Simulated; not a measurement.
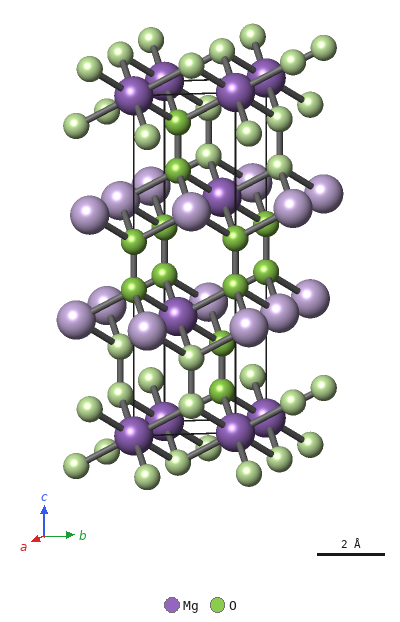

Figure 1. The starting structure (ball-and-stick view of the cell 3 times as large as that of the calculation, set on its symmetry axes, seen slightly off an axis; neighbours outside the cell are drawn fainter). Near neighbours in the crystal (not all of them lie inside the picture): Mg has 6 O at 2.05 Å; O has 3 Mg at 2.05 Å and 1 O at 1.45 Å.

# Run report: MgO$_{2}$, geometry relaxation

The run: geometry relaxation of MgO$_{2}$ (R-3m, 3 atoms in the cell). Method and program: DFT LDA, scalar-relativistic, plane waves, PAW, PAW set soft_1, no spin polarisation.

The structure derives from a Materials Project entry.

Output:
```
Warning: [file] the record states the generating functional pbe (its physics header spells it `PBE`), which answers neither for hamiltonian.xc's functional nor for the lda family's — results may be inconsistent (PPs are generated against a specific XC)
Warning: [file] the record states the generating functional pbe (its physics header spells it `PBE`), which answers neither for hamiltonian.xc's functional nor for the lda family's — results may be inconsistent (PPs are generated against a specific XC)
Engine: dft, aarch64-unknown-linux-gnu
Pseudopotentials: kind: paw
Pseudopotential: Mg, paw, valence charge 10, recommended cutoff 420 eV (normal), [file]
Pseudopotential: O, paw, valence charge 6, recommended cutoff 420 eV (normal), [file]
Functional definition: SPW92
  exchange = slater_x
  correlation = pw_c
Crystal: 3 atoms, lattice volume = 28.899 Å³
Basis set: ecut = 420 eV, 557 PW (Γ)
Bands: 15, of which v1, the nominal top of the filled ones, is band 11 counted from 1 (10 counted from 0)
Symmetry: 12 space group operations
Space group: R-3m (ITA 166), of the structure as read, at distance tolerance 3.1e-5 Å
k-points: 85 of 729
Non-local potential: Mg, projectors of the file, l = 0: 3, l = 1: 2, l = 2: 1
Non-local potential: O, projectors of the file, l = 0: 2, l = 1: 2, l = 2: 1
PAW form: soft (Blöchl's): semilocal exchange-correlation on the pseudo side does not see the compensation charge
PAW frozen core: Mg, regenerated for the run's functional, and the local potential with it (the file was generated under x = pbe(κ = 0.804, μ = 0.2195149727645171), c = pbe(β = 0.06672455060314922))
PAW frozen core: O, regenerated for the run's functional, and the local potential with it (the file was generated under x = pbe(κ = 0.804, μ = 0.2195149727645171), c = pbe(β = 0.06672455060314922))
PAW one-centre angular grid: Mg, 110 points (default); XC on 64 Gauss nodes
PAW one-centre angular grid: O, 110 points (default); XC on 64 Gauss nodes
Initial density: superposition of atomic densities (chi_scale 0.1, normalization cell, long waves kept (reshape's long-wave potential 0.01 eV rms))
Initial wavefunctions: pseudopotential atomic-orbital guess
Functional: x = slater, c = lda
SCF iter   1: F=—  HF=-3013.718134 eV  |F-HF|=—  |Δ(HF+E_count)|=         —  Δρ=1.39e-1  dr2=3.63e0  ethr=3.10e-3  ⟨swp⟩=6.0  Hψ=7315  notcnv=0
preconditioner: auto → none  [insulator: Δε(μ)=3.296 eV  Ē_g=16.546 eV  σ=0.020 eV  W_gap=1.00  n_scr=8 (ndim 8)  ℏωp=25.8 eV  f_vac=0.000  D(μ)=0.00/eV (n_scr^D=0)  ε∞_Penn≈3.4]
SCF iter   2: F=—  HF=-3012.288723 eV  |F-HF|=—  |Δ(HF+E_count)|=    1.43e0  Δρ=5.37e-2  dr2=3.29e-1  ethr=3.10e-3  ⟨swp⟩=3.0  Hψ=3386  notcnv=0
SCF iter   3: F=—  HF=-3012.187004 eV  |F-HF|=—  |Δ(HF+E_count)|=   1.02e-1  Δρ=1.23e-2  dr2=1.47e-2  ethr=1.50e-3  ⟨swp⟩=3.1  Hψ=2366  notcnv=0
SCF iter   4: F=—  HF=-3012.185595 eV  |F-HF|=—  |Δ(HF+E_count)|=   1.41e-3  Δρ=8.25e-4  dr2=8.70e-5  ethr=6.67e-5  ⟨swp⟩=2.3  Hψ=3056  notcnv=0
SCF iter   5: F=—  HF=-3012.185674 eV  |F-HF|=—  |Δ(HF+E_count)|=   7.88e-5  Δρ=2.00e-4  dr2=4.07e-6  ethr=3.96e-7  ⟨swp⟩=2.5  Hψ=2323  notcnv=0
SCF iter   6: F=-3012.185681 eV  HF=-3012.185681 eV  |F-HF|=3.61e-9  |Δ(HF+E_count)|=   6.47e-6  Δρ=8.22e-6  dr2=1.00e-8  ethr=4.55e-10  ⟨swp⟩=7.4  Hψ=9309  notcnv=0
SCF 1 converged in 6 iterations: F = -3012.185681 eV  dr2 = 1.00e-8
  greatest PAW one-centre occupation: 1.000 electrons in one spin orbital (limit 2), on the Mg atom at site 0 (counted from 0), in its partial waves of l = 1
relax step   1: F+E_penalty+E_count = -3012.18568077 eV  Δ(F+E_penalty+E_count) = +0.000e0 eV  max|allowed force component| = 7.118e-3 eV/Å  Δτ_max = 0.0000 Å  P = -0.446 GPa  Ω = 28.899 Å³  (6 SCF iters, dr2 threshold 1.00e-7 eV, accepted)
Crystal: 3 atoms, lattice volume = 28.858 Å³
Initial density: handed on by an earlier stage of this run
Initial wavefunctions: those handed on with the density
iter 1 solved again at ethr=3.11e-8 eV; its pass at ethr=3.10e-3 eV (dr2=6.84e-6 eV) is discarded
SCF iter   1: F=—  HF=-3012.186004 eV  |F-HF|=—  |Δ(HF+E_count)|=         —  Δρ=3.50e-4  dr2=9.80e-6  ethr=3.11e-8  ⟨swp⟩=2.0  Hψ=8006  notcnv=0
preconditioner: auto → none  [insulator: Δε(μ)=2.703 eV  Ē_g=16.775 eV  σ=0.020 eV  W_gap=1.00  n_scr=8 (ndim 8)  ℏωp=25.9 eV  f_vac=0.025  D(μ)=0.00/eV (n_scr^D=0)  ε∞_Penn≈3.4]
SCF iter   2: F=—  HF=-3012.186002 eV  |F-HF|=—  |Δ(HF+E_count)|=   1.94e-6  Δρ=1.78e-4  dr2=1.92e-6  ethr=3.11e-8  ⟨swp⟩=2.7  Hψ=2034  notcnv=0
SCF iter   3: F=—  HF=-3012.186002 eV  |F-HF|=—  |Δ(HF+E_count)|=   3.93e-9  Δρ=5.66e-5  dr2=5.06e-7  ethr=8.74e-9  ⟨swp⟩=2.0  Hψ=1870  notcnv=0
SCF iter   4: F=-3012.186002 eV  HF=-3012.186002 eV  |F-HF|=1.08e-9  |Δ(HF+E_count)|=   1.24e-7  Δρ=8.12e-6  dr2=3.52e-9  ethr=1.36e-9  ⟨swp⟩=9.6  Hψ=9218  notcnv=0
SCF 2 converged in 4 iterations: F = -3012.186002 eV  dr2 = 3.52e-9
relax step   2: F+E_penalty+E_count = -3012.18600169 eV  Δ(F+E_penalty+E_count) = -3.209e-4 eV  max|allowed force component| = 2.118e-3 eV/Å  Δτ_max = 0.0006 Å  P = -0.297 GPa  Ω = 28.858 Å³  energy of the carried Pulay correction = +1.872e-4 eV  (4 SCF iters, dr2 threshold 3.00e-7 eV, accepted)
Crystal: 3 atoms, lattice volume = 28.797 Å³
iter 1 solved again at ethr=1.20e-7 eV; its pass at ethr=3.10e-3 eV (dr2=2.63e-5 eV) is discarded
SCF iter   1: F=—  HF=-3012.186345 eV  |F-HF|=—  |Δ(HF+E_count)|=         —  Δρ=3.20e-4  dr2=2.59e-5  ethr=1.20e-7  ⟨swp⟩=2.9  Hψ=7583  notcnv=0
preconditioner: auto → none  [insulator: Δε(μ)=2.712 eV  Ē_g=16.796 eV  σ=0.020 eV  W_gap=1.00  n_scr=8 (ndim 8)  ℏωp=25.9 eV  f_vac=0.024  D(μ)=0.00/eV (n_scr^D=0)  ε∞_Penn≈3.4]
SCF iter   2: F=—  HF=-3012.186334 eV  |F-HF|=—  |Δ(HF+E_count)|=   1.10e-5  Δρ=1.04e-4  dr2=1.77e-6  ethr=1.18e-7  ⟨swp⟩=2.0  Hψ=1700  notcnv=0
SCF iter   3: F=-3012.186334 eV  HF=-3012.186334 eV  |F-HF|=1.07e-7  |Δ(HF+E_count)|=   3.65e-7  Δρ=3.94e-5  dr2=2.25e-7  ethr=1.06e-9  ⟨swp⟩=9.8  Hψ=9586  notcnv=0
SCF 3 converged in 3 iterations: F = -3012.186334 eV  dr2 = 2.25e-7
relax step   3: F+E_penalty+E_count = -3012.18633367 eV  Δ(F+E_penalty+E_count) = -3.320e-4 eV  max|allowed force component| = 1.437e-3 eV/Å  Δτ_max = 0.0002 Å  P = +0.019 GPa  Ω = 28.797 Å³  energy of the carried Pulay correction = +4.663e-4 eV  (3 SCF iters, dr2 threshold 2.32e-7 eV, accepted)
Initial wavefunctions: pseudopotential atomic-orbital guess (no wavefunctions were taken with the density)
iter 1 solved again at ethr=8.46e-8 eV; its pass at ethr=3.10e-3 eV (dr2=1.86e-5 eV) is discarded
SCF iter   1: F=—  HF=-3012.185778 eV  |F-HF|=—  |Δ(HF+E_count)|=         —  Δρ=6.51e-5  dr2=3.89e-7  ethr=8.46e-8  ⟨swp⟩=4.2  Hψ=10961  notcnv=0
preconditioner: auto → none  [insulator: Δε(μ)=2.710 eV  Ē_g=16.796 eV  σ=0.020 eV  W_gap=1.00  n_scr=8 (ndim 8)  ℏωp=25.9 eV  f_vac=0.025  D(μ)=0.00/eV (n_scr^D=0)  ε∞_Penn≈3.4]
SCF iter   2: F=—  HF=-3012.185778 eV  |F-HF|=—  |Δ(HF+E_count)|=   5.79e-7  Δρ=2.73e-5  dr2=8.60e-8  ethr=1.77e-9  ⟨swp⟩=2.0  Hψ=1839  notcnv=0
SCF iter   3: F=—  HF=-3012.185778 eV  |F-HF|=—  |Δ(HF+E_count)|=   1.10e-8  Δρ=1.28e-5  dr2=1.21e-8  ethr=3.91e-10  ⟨swp⟩=2.1  Hψ=1613  notcnv=0
SCF iter   4: F=-3012.185778 eV  HF=-3012.185778 eV  |F-HF|=1.00e-11  |Δ(HF+E_count)|=   1.45e-9  Δρ=5.68e-7  dr2=2.02e-11  ethr=1.00e-12  ⟨swp⟩=5.9  Hψ=6992  notcnv=0
SCF 4 converged in 4 iterations: F = -3012.185778 eV  dr2 = 2.02e-11
relax step   4: F+E_penalty+E_count = -3012.18577839 eV  Δ(F+E_penalty+E_count) = +5.553e-4 eV  max|allowed force component| = 1.705e-3 eV/Å  Δτ_max = 0.0000 Å  P = -0.013 GPa  Ω = 28.797 Å³  stress off target by 2.39e-1 GPa  SCF on the basis re-selected at this cell (its energy is not comparable with the rows above)  (4 SCF iters)
basis re-selected at this cell: Δ(F+E_penalty+E_count) = +5.553e-4 eV, ΔP = -0.032 GPa vs the last step (what re-selecting the basis moved, of the pressure what is left beyond the Pulay correction that the steps carried, after the strain that the cell walked since its last selection, with what the two solves' SCF thresholds leave and, on support functions, any second-order correction that the steps lacked; it is no measure of the basis error at this ecutwfc). This SCF's stress stands 2.39e-1 GPa from its target on what of the cell is left free (relax.cell.stress_tol is 5.00e-2 GPa) and its largest allowed force component is 1.71e-3 eV/Å (relax.f_tol is 5.00e-3 eV/Å): not within both, so this SCF does not close the relaxation
Crystal: 3 atoms, lattice volume = 28.803 Å³
iter 1 solved again at ethr=2.55e-8 eV; its pass at ethr=3.10e-3 eV (dr2=5.61e-6 eV) is discarded
SCF iter   1: F=—  HF=-3012.185718 eV  |F-HF|=—  |Δ(HF+E_count)|=         —  Δρ=3.05e-4  dr2=6.58e-6  ethr=2.55e-8  ⟨swp⟩=2.0  Hψ=8005  notcnv=0
preconditioner: auto → none  [insulator: Δε(μ)=2.719 eV  Ē_g=16.793 eV  σ=0.020 eV  W_gap=1.00  n_scr=8 (ndim 8)  ℏωp=25.9 eV  f_vac=0.025  D(μ)=0.00/eV (n_scr^D=0)  ε∞_Penn≈3.4]
SCF iter   2: F=—  HF=-3012.185717 eV  |F-HF|=—  |Δ(HF+E_count)|=   1.30e-6  Δρ=1.34e-4  dr2=8.20e-7  ethr=2.55e-8  ⟨swp⟩=2.0  Hψ=1721  notcnv=0
SCF iter   3: F=-3012.185717 eV  HF=-3012.185717 eV  |F-HF|=4.04e-8  |Δ(HF+E_count)|=   6.07e-8  Δρ=3.71e-5  dr2=1.13e-7  ethr=6.47e-10  ⟨swp⟩=9.7  Hψ=9144  notcnv=0
SCF 5 converged in 3 iterations: F = -3012.185717 eV  dr2 = 1.13e-7
relax step   5: F+E_penalty+E_count = -3012.18571664 eV  Δ(F+E_penalty+E_count) = +6.175e-5 eV  max|allowed force component| = 2.096e-4 eV/Å  Δτ_max = 0.0005 Å  P = +0.001 GPa  Ω = 28.803 Å³  energy of the carried Pulay correction = -8.464e-5 eV  (3 SCF iters, dr2 threshold 1.42e-7 eV, accepted)
iter 1 solved again at ethr=1.05e-7 eV; its pass at ethr=3.10e-3 eV (dr2=2.30e-5 eV) is discarded
SCF iter   1: F=—  HF=-3012.185860 eV  |F-HF|=—  |Δ(HF+E_count)|=         —  Δρ=4.01e-5  dr2=1.28e-7  ethr=1.05e-7  ⟨swp⟩=4.2  Hψ=10917  notcnv=0
SCF iter   2: F=—  HF=-3012.185860 eV  |F-HF|=—  |Δ(HF+E_count)|=   3.21e-7  Δρ=1.93e-5  dr2=2.02e-8  ethr=5.81e-10  ⟨swp⟩=2.0  Hψ=2045  notcnv=0
SCF iter   3: F=—  HF=-3012.185860 eV  |F-HF|=—  |Δ(HF+E_count)|=   1.93e-9  Δρ=9.13e-6  dr2=3.82e-9  ethr=9.19e-11  ⟨swp⟩=2.1  Hψ=1610  notcnv=0
SCF iter   4: F=-3012.185860 eV  HF=-3012.185860 eV  |F-HF|=9.09e-12  |Δ(HF+E_count)|=   1.38e-9  Δρ=3.97e-7  dr2=1.83e-11  ethr=1.00e-12  ⟨swp⟩=5.2  Hψ=6673  notcnv=0
SCF 6 converged in 4 iterations: F = -3012.185860 eV  dr2 = 1.83e-11
relax step   6: F+E_penalty+E_count = -3012.18585958 eV  Δ(F+E_penalty+E_count) = -1.429e-4 eV  max|allowed force component| = 5.074e-4 eV/Å  Δτ_max = 0.0000 Å  P = +0.006 GPa  Ω = 28.803 Å³  stress off target by 1.19e-2 GPa  SCF on the basis re-selected at this cell (its energy is not comparable with the rows above)  (4 SCF iters)
```

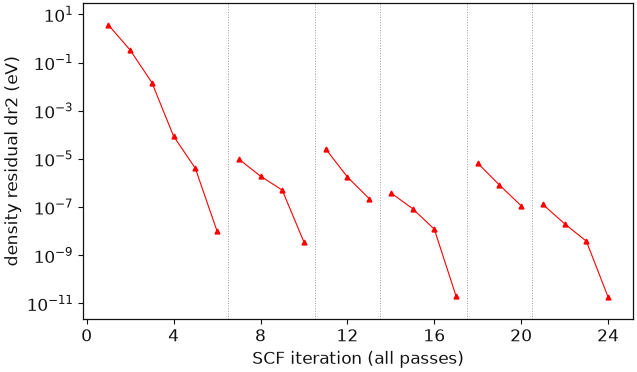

Figure 2. Convergence of the self-consistent field: density residual dr2 against the SCF iteration. The dotted lines part the SCF passes of the relaxation: geometry steps, rejected trials and re-solves on a re-selected basis. The 6 passes take 3 to 6 iterations each, 24 in all.

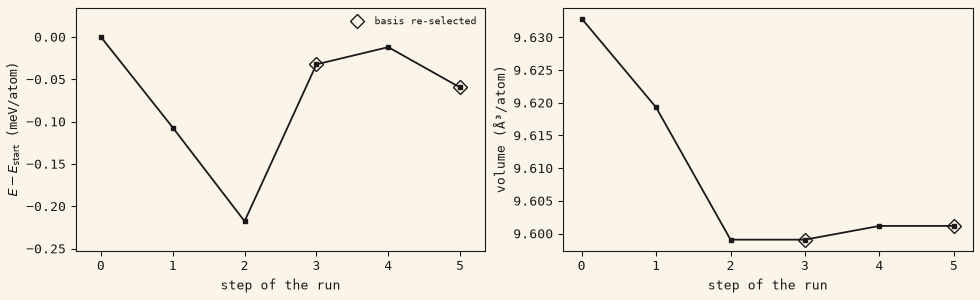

Figure 3. Progress of the relaxation, step by step (the first geometry is step 0 here and step 1 in the log). The atoms keep their places relative to the cell (all moves are under 0.005 Å). The energy falls by next to nothing (0.0 meV per atom) in 3 geometry steps. Largest force component: 0.0071 eV/Å at the start, 0.00051 eV/Å at the end. Pressure: −0.45 GPa at the start and 0.01 GPa at the end. 1 further SCF at an unchanged geometry re-selected the plane-wave basis for the new cell. The energy change given includes the shifts at the re-selections in mid-walk, which come without any move. A last SCF at the same geometry on a re-selected plane-wave basis shifts the energy by next to nothing (0.0 meV per atom).

```
basis re-selected at this cell: Δ(F+E_penalty+E_count) = -1.429e-4 eV, ΔP = +0.005 GPa vs the last step (what re-selecting the basis moved, of the pressure what is left beyond the Pulay correction that the steps carried, after the strain that the cell walked since its last selection, with what the two solves' SCF thresholds leave and, on support functions, any second-order correction that the steps lacked; it is no measure of the basis error at this ecutwfc). This SCF's stress stands 1.19e-2 GPa from its target on what of the cell is left free (relax.cell.stress_tol is 5.00e-2 GPa) and its largest allowed force component is 5.07e-4 eV/Å (relax.f_tol is 5.00e-3 eV/Å): within both
SCF converged after 4 iterations
Free energy (F): -3012.185860 eV
Harris-Foulkes:  -3012.185860 eV  (|F-HF|=9.09e-12)
Internal energy: -3012.185860 eV  (E = F + TS)
E sigma→0 (E₀):  -3012.185860 eV
Fermi energy:    8.348531 eV
--- Per-component energies (eV) ---
  E_band       = -341.784239
  E_kinetic    = 408.315459
  E_local      = -2172.748174  (includes V_loc(G=0)·N_el)
  E_nonlocal   = 304.452940
  E_hartree    = 732.554989
  E_xc         = -167.926706
  E_vxc        = -216.296712  (∫ρ·V_xc dr)
  E_paw        = -581.950828  (= ΣΔE_a)
  E_vpaw       = -130.619398  (= ΣTr[D̂ρ^β])
  E_aug_tail   = 0.001564  (compensation charges beyond the density's cutoff)
  E_ewald      = -1535.229425
  E_core_change = 0.344322  (= ΣΔE_core)
  E_smearing   = -0.000000  (= −TS)
  E_closure    = -0.000000  (closes the sum)
  Σ components = -3012.185860   (vs F -3012.185860, Δ=0.00e0)
--- Forces (eV/Å), atoms counted from 1 ---
  atom   1  Mg    -0.00000000     0.00000000     0.00000000
  atom   2  O      0.00000000    -0.00000000    -0.00050737
  atom   3  O     -0.00000000     0.00000000     0.00050737
  max |Σ_I F_I| component: 6.94e-18 eV/Å
--- Stress (GPa, compression-positive) ---
        0.002698       0.000000       0.000000
        0.000000       0.002698      -0.000000
        0.000000      -0.000000       0.011864
  P = ⅓ Tr σ = 0.0058 GPa (0.058 kbar)
--- Band table (eV; the first three rows and the last of 85) ---
  k-point 0: bands = ["-65.5175", "-32.9637", "-32.9368", "-32.9368", "-14.8535", "-7.2543", "-1.3718", "3.3436", "3.3436", "6.1204", "6.1204", "11.6923", "12.1775", "19.4051", "20.9904"]
  k-point 1: bands = ["-65.5170", "-32.9629", "-32.9428", "-32.9380", "-14.7859", "-7.2987", "-1.2667", "2.9661", "3.2929", "6.0149", "6.0633", "11.9608", "12.4055", "19.4127", "20.7185"]
  k-point 2: bands = ["-65.5159", "-32.9614", "-32.9575", "-32.9411", "-14.6096", "-7.4094", "-0.9975", "2.1006", "3.1684", "5.8193", "5.9214", "11.9657", "13.4979", "19.0530", "19.6431"]
  k-point 84: bands = ["-65.5169", "-32.9688", "-32.9427", "-32.9381", "-14.2833", "-9.1177", "1.5883", "2.5434", "2.7413", "6.6619", "6.9472", "9.8717", "12.2968", "17.0961", "20.2273"]
--- Relaxed structure (4 steps of the walk, 4 accepted, 2 SCFs on fresh bases) ---
  F+E_penalty+E_count = -3012.18585958 eV   max|allowed force component| = 5.074e-4 eV/Å   (the final SCF, on the basis selected at the relaxed cell)
  cell:  # Å, volume = 28.8035 Å³
    - [1.557975530367672, 0.8994975918486252, 3.425573253951412]
    - [-1.557975530367672, 0.8994975918486252, 3.425573253951412]
    - [-4.892553313628911e-34, -1.7989951836972504, 3.425573253951412]
  atoms:
    - { symbol: Mg, position: [3.514529552732226e-21, 3.5145295527322196e-21, 3.514529552732217e-21] }
    - { symbol: O, position: [0.4294242759300798, 0.4294242759300798, 0.4294242759300798] }
    - { symbol: O, position: [0.5705757240699202, 0.5705757240699202, 0.5705757240699202] }
```

Trajectory as extended XYZ (Å, eV, eV/Å), 6 frames, from step=1 to step=6:
```
3
Lattice="1.5601 0.9007 3.4277 -1.5601 0.9007 3.4277 0.0000 -1.8014 3.4277" Properties=species:S:1:pos:R:3:forces:R:3 step=1 energy=-3012.18568 pressure_GPa=-0.45
Mg    0.0000    0.0000    0.0000    0.0000   0.0000   0.0000
O     0.0000    0.0000    4.4159    0.0000   0.0000  -0.0071
O     0.0000    0.0000    5.8671    0.0000   0.0000   0.0071
3
Lattice="1.5584 0.8998 3.4300 -1.5584 0.8998 3.4300 0.0000 -1.7995 3.4300" Properties=species:S:1:pos:R:3:forces:R:3 step=2 energy=-3012.18600 pressure_GPa=-0.30
Mg    0.0000    0.0000    0.0000    0.0000   0.0000   0.0000
O     0.0000    0.0000    4.4195    0.0000   0.0000  -0.0021
O     0.0000    0.0000    5.8706    0.0000   0.0000   0.0021
3
Lattice="1.5572 0.8991 3.4282 -1.5572 0.8991 3.4282 0.0000 -1.7981 3.4282" Properties=species:S:1:pos:R:3:forces:R:3 step=3 energy=-3012.18633 pressure_GPa=0.02
Mg    0.0000    0.0000    0.0000    0.0000   0.0000   0.0000
O     0.0000    0.0000    4.4169    0.0000   0.0000   0.0014
O     0.0000    0.0000    5.8676    0.0000   0.0000  -0.0014
3
Lattice="1.5572 0.8991 3.4282 -1.5572 0.8991 3.4282 0.0000 -1.7981 3.4282" Properties=species:S:1:pos:R:3:forces:R:3 step=4 energy=-3012.18578 pressure_GPa=-0.01
Mg    0.0000    0.0000    0.0000    0.0000   0.0000   0.0000
O     0.0000    0.0000    4.4169    0.0000   0.0000   0.0017
O     0.0000    0.0000    5.8676    0.0000   0.0000  -0.0017
3
Lattice="1.5580 0.8995 3.4256 -1.5580 0.8995 3.4256 0.0000 -1.7990 3.4256" Properties=species:S:1:pos:R:3:forces:R:3 step=5 energy=-3012.18572 pressure_GPa=0.00
Mg    0.0000    0.0000    0.0000    0.0000   0.0000   0.0000
O     0.0000    0.0000    4.4131    0.0000   0.0000  -0.0002
O     0.0000    0.0000    5.8636    0.0000   0.0000   0.0002
3
Lattice="1.5580 0.8995 3.4256 -1.5580 0.8995 3.4256 0.0000 -1.7990 3.4256" Properties=species:S:1:pos:R:3:forces:R:3 step=6 energy=-3012.18586 pressure_GPa=0.01
Mg    0.0000    0.0000    0.0000    0.0000   0.0000   0.0000
O     0.0000    0.0000    4.4131    0.0000   0.0000  -0.0005
O     0.0000    0.0000    5.8636    0.0000   0.0000   0.0005
```

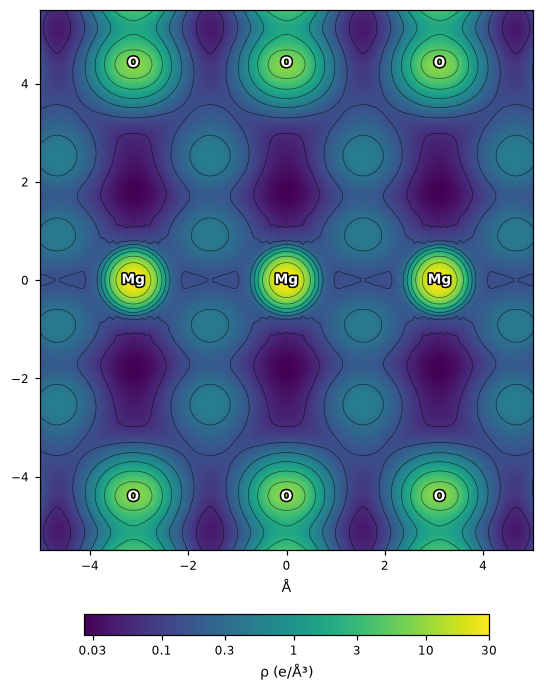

Figure 4. Valence pseudo-density on the (100) plane of the conventional cell. Away from the nuclei the density in this plane falls to 0.03 e/Å³ at its lowest. Core electrons are frozen (PAW), so the fields are smoothed inside the atomic spheres.

This output came from the following input.

The input:
```yaml
crystal:
  lattice:
    - [1.5600659894, 0.9007045189, 3.4276823184]
    - [-1.5600659894, 0.9007045189, 3.4276823184]
    - [0.0, -1.8014090378, 3.4276823184]
  atoms:
    - { symbol: Mg, position: [0.0, 0.0, 0.0] }
    - { symbol: O, position: [0.4294346444, 0.4294346444, 0.4294346444] }
    - { symbol: O, position: [0.5705653556, 0.5705653556, 0.5705653556] }
basis:
  ecutwfc: 420
kpoints:
  mp_grid: { grid: [9, 9, 9] }
hamiltonian:
  xc: lda
  pseudopotentials: { kind: paw, paw: { folder: soft_1 } }
scf:
  occupations: { method: gaussian, width: 0.02 }
output:
  forces: true
  stress: true
  eigenvalues: true
  write_density: true
  write_potential: true
  elf: true
  volumetric_format: npy
relax:
  adjacent_minimum: "off"
  f_tol: 0.005
  max_steps: 80
  cell: { stress_tol: 0.05 }
```

Launch command:
```bash
dft run input.yaml --threads 4 --pin off --max-ram 8192MiB --backend cpu --events-out ev --progress --plain --runs-dir out
```

Key numbers:

```tsv
quantity	value
outcome	converged
space group (tolerance 0.01 Å)	R-3m (166)
electrons treated	22
free energy	−3012.1859 eV
Fermi energy	8.349 eV
gap on the k-point mesh	2.72 eV
pressure	0.01 GPa
final volume	28.80 Å³
largest force (length of the vector) at the end	0.001 eV/Å
final cell	a = 3.869 Å, b = 3.869 Å, c = 3.869 Å, α = 47.49°, β = 47.49°, γ = 47.49°
hardware	4 threads of Arm Neoverse V2, 24 GiB of memory available, shared host
wall time	3.6 s (CPU time 12 s)
peak memory	0.31 GiB
```

Notes:

Warnings of the run: the PAW datasets were made with another functional.
